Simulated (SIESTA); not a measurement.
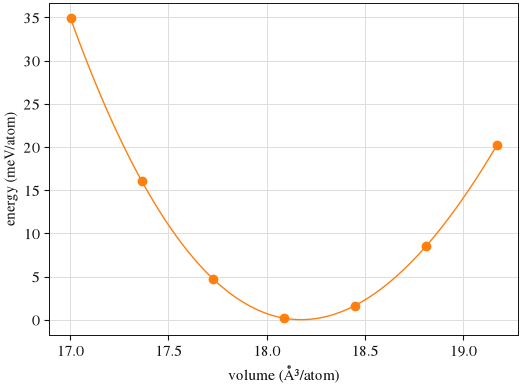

The plot gives the computed energy against volume for ZrS, space group Fm-3m (No. 225).

The given structure:
```xyz
2
Lattice="0.0000 2.6250 2.6250 2.6250 0.0000 2.6250 2.6250 2.6250 0.0000" Properties=species:S:1:pos:R:3 pbc="T T T"
Zr    0.0000    0.0000    0.0000
S     2.6250    2.6250    2.6250
```

How it was computed, with SIESTA 5.4.2: DFT in numerical atomic orbitals with pseudopotentials, no spin polarisation; energies at scaled volumes of the given cell, shape and fractions fixed, counted from the fit's minimum, third-order Birch-Murnaghan fit. Level: PBE.

```csv
setting,value
k mesh,9×9×9
occupations,Fermi–Dirac
smearing width,0.05 eV
potentials,PseudoDojo 0.4 standard NC
program settings,"basis DZP, mesh cutoff 800 Ry"
```

This calculation gives: equilibrium volume 18.18 Å³/atom and bulk modulus 131 GPa.

Now Zr is replaced by La on all its sites, which gives LaS in the same structure. The second calculation uses k mesh 8×8×8. Predict the effect.

The equilibrium volume rises from 18.18 to 26.44 Å³/atom (+45 %) and the bulk modulus falls from 131 to 77 GPa (−41 %).

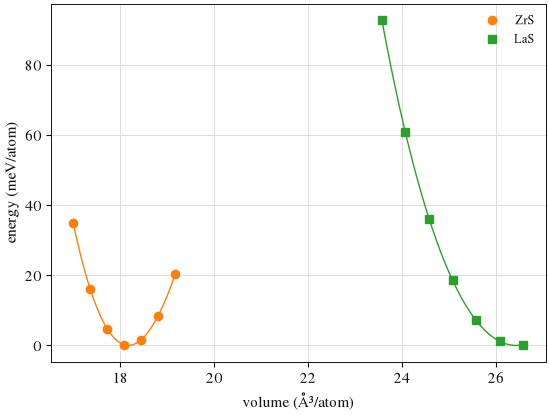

The two results together.

V0 and the bulk modulus come from third-order Birch–Murnaghan fits.

Time and hardware: of two timed runs behind this (PBE equation of state; inputs of 2 atoms), the shorter needed 5.2 min of wall time and the longer 5.4 min, on one thread of Arm Neoverse V2. The hosts were shared, so the times are rough.
